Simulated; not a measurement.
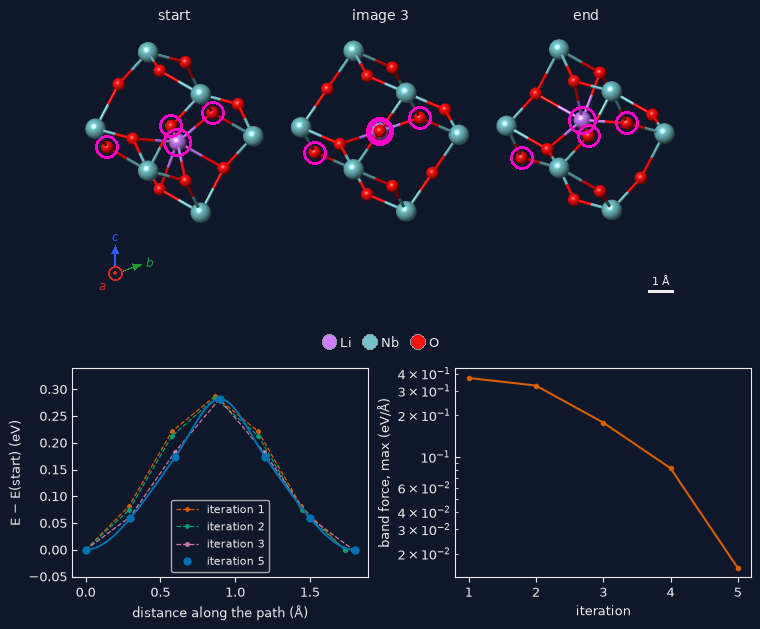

NEB run on a 10-atom cell of LiNbO$_{3}$ (set up in R3c). Images are numbered from 0 (start) to 6 (end). The plot follows the band through its iterations. A ball-and-stick model of the atoms within 3.5 Å of the middle of the path, seen along the a axis. The atoms that move most are ringed. Bonds to atoms that aren't drawn are left out.

These are results of DFT PBE, scalar-relativistic, plane waves, PAW, not measurements.

Input
```yaml
crystal:
  lattice:
    - [2.6115578418, 1.507783623, 4.5982666595]
    - [-2.6115578418, 1.507783623, 4.5982666595]
    - [0.0, -3.0155672459, 4.5982666595]
  atoms:
    - { symbol: Li, position: [0.2155876619, 0.2155876619, 0.2155876619] }
    - { symbol: Li, position: [0.7155876619, 0.7155876619, 0.7155876619] }
    - { symbol: Nb, position: [-0.0044456697, -0.0044456697, -0.0044456697] }
    - { symbol: Nb, position: [0.4955543303, 0.4955543303, 0.4955543303] }
    - { symbol: O, position: [0.1389404192, 0.3839670278, 0.7747506987] }
    - { symbol: O, position: [0.7747506987, 0.1389404192, 0.3839670278] }
    - { symbol: O, position: [0.3839670278, 0.7747506987, 0.1389404192] }
    - { symbol: O, position: [0.8839670278, 0.6389404192, 0.2747506987] }
    - { symbol: O, position: [0.2747506987, 0.8839670278, 0.6389404192] }
    - { symbol: O, position: [0.6389404192, 0.2747506987, 0.8839670278] }
basis:
  ecutwfc: 420
kpoints:
  mp_grid: { grid: [6, 6, 6] }
hamiltonian:
  xc: pbe
scf:
  occupations: { method: gaussian, width: 0.05 }
output:
  forces: true
neb:
  images: 5
  f_tol: 0.05
  max_iterations: 60
  order_check: false
  final_atoms:
    - { symbol: Li, position: [0.2844123196, 0.2844123196, 0.2844123196] }
    - { symbol: Li, position: [0.7844123196, 0.7844123196, 0.7844123196] }
    - { symbol: Nb, position: [0.0044456516, 0.0044456516, 0.0044456516] }
    - { symbol: Nb, position: [0.5044456516, 0.5044456516, 0.5044456516] }
    - { symbol: O, position: [0.1160330015, 0.3610595606, 0.7252493287] }
    - { symbol: O, position: [0.7252493287, 0.1160330015, 0.3610595606] }
    - { symbol: O, position: [0.3610595606, 0.7252493287, 0.1160330015] }
    - { symbol: O, position: [0.8610595606, 0.6160330015, 0.2252493287] }
    - { symbol: O, position: [0.2252493287, 0.8610595606, 0.6160330015] }
    - { symbol: O, position: [0.6160330015, 0.2252493287, 0.8610595606] }
```

Command:
```bash
dft run input.yaml --threads 2 --pin off --max-ram 5120MiB --backend cpu --events-out ev --progress --plain --runs-dir out
```

Question: Did the band converge, and can the barrier be trusted?

Answer: The run is converged, with reservations. The band converged in 5 iterations. The largest component of the band force went from 0.37 to 0.016 eV/Å. The climbing image converged on the top of the path. Its curvatures weren't checked. The first iteration put the highest image at 0.287 eV. The barrier is about 0.282 eV in both directions, with image 3 at the top; the ends have the same energy.

The PBE path search behind this (10 atoms in its input) took 9.8 min (wall time) on 2 threads of AMD EPYC 7R43 (Zen 3), with a peak memory of 1.9 GiB. The host was shared, so the time is rough. The program was a development build.
